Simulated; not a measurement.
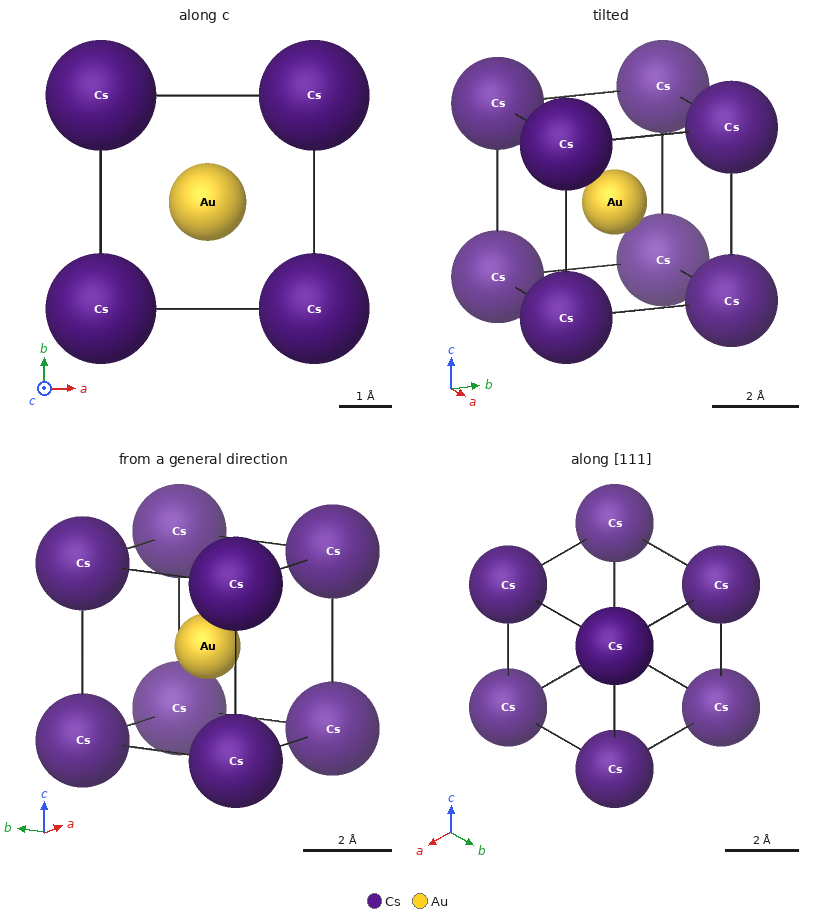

Spheres-only model, viewed along the c axis, slightly off an axis, from a general direction and along [111]. The frame is the conventional unit cell; atoms at its boundary are shown with their periodic copies.

Cell constants: a = 4.16 Å, b = 4.16 Å, c = 4.16 Å, α = 90.00°, β = 90.00°, γ = 90.00°.

Question: Which compound is drawn?

Answer: CsAu. The cell holds 1 Cs, 1 Au, counting shared atoms by their share.

Question: What is the Hermann-Mauguin symbol of the space group?

Answer: Pm-3m (No. 221), with Cs on 1a and Au on 1b.

Question: Which prototype does it follow?

Answer: Caesium chloride (CsCl, B2) type.

Provenance: a structure listed in the Materials Project. Earlier steps of the study may have refined or changed the cell and positions. It was run through an electronic-structure code as a DFT input.

Timing: the PBEsol phonon run behind this took 41 s of wall time on 2 threads of Arm Neoverse N1, with a peak memory of 0.53 GiB. The host was shared, so the time is rough. The program was a development build.
